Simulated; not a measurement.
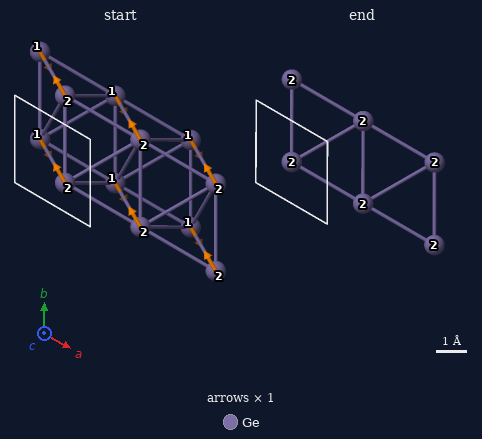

The structure of a crystal of Ge (set up in Cmcm) before (left) and after (right) a relaxation, at one scale. The orange arrows give the displacements (the part carried along by the change of the cell is left out), at their true length.

The picture is a ball-and-stick view of the cell of the calculation, repeated 3 × 2 × 1 with one cell outlined, seen along the c axis.

The run lets cell and atoms move.

Method: Kohn-Sham DFT of a periodic cell, LDA, built-in PAW.

Input
```yaml
crystal:
  lattice:
    - [1.488052925, -2.59468961, 0.0]
    - [1.488052925, 2.59468961, 0.0]
    - [0.0, 0.0, 4.72759579]
  atoms:
    - { symbol: Ge, position: [0.33344663, 0.66655337, 0.25] }
    - { symbol: Ge, position: [0.66655337, 0.33344663, 0.75] }
hamiltonian:
  xc: lda
  pseudopotentials: { kind: paw }
kpoints:
  mp_grid: { grid: [10, 10, 6] }
scf:
  occupations: { method: fermi_dirac, width: 0.05 }
output:
  forces: true
  stress: true
  eigenvalues: true
  write_density: true
  write_potential: true
  elf: true
  volumetric_format: npy
relax:
  f_tol: 0.01
  max_steps: 40
  cell: { stress_tol: 0.05 }
```

Run as
```bash
dft run input.yaml --threads 2 --pin off --max-ram 5632MiB --backend cpu --events-out ev --progress --plain --runs-dir out
```

Question: Summarise the run.

Answer: The largest moves relative to the cell, 0.82 Å, are those of Ge1 and Ge2. Ge1 goes along [1 −1 0]. The drawn cell changes as follows: a = b 2.991 → 2.828 Å (−5.5 %), c 4.728 → 5.175 Å (+9.5 %), γ 120.3° → 120.0°; the volume changes by −1.8 %. Near-neighbour distances that change, for instance: Ge1–Ge2 2.924 → 3.833 Å, Ge1–Ge2 (another image) 2.928 → 2.587 Å, Ge1–Ge1 2.991 → 2.828 Å. Within 0.06 Å the space group is P6_3/mmc at the start and P6/mmm at the end; at a tighter tolerance it can be lower. Over 15 accepted moves (19 points after the start) the energy falls by 93.8 meV per atom. Largest force component: 0.00038 eV/Å at the start, 0.00011 eV/Å at the end. Pressure: −1.22 GPa at the start and 0.03 GPa at the end. The line search rejected the trial steps at points 11, 14 of the run, counted from 0. The SCF was repeated twice at an unchanged geometry on a basis and grid sized afresh for the cell, which shifted the energy by 0.2 meV per atom at most. Cost: 42 s on 2 threads of Arm Neoverse V2, with other jobs on the host, peak memory 0.36 GiB.
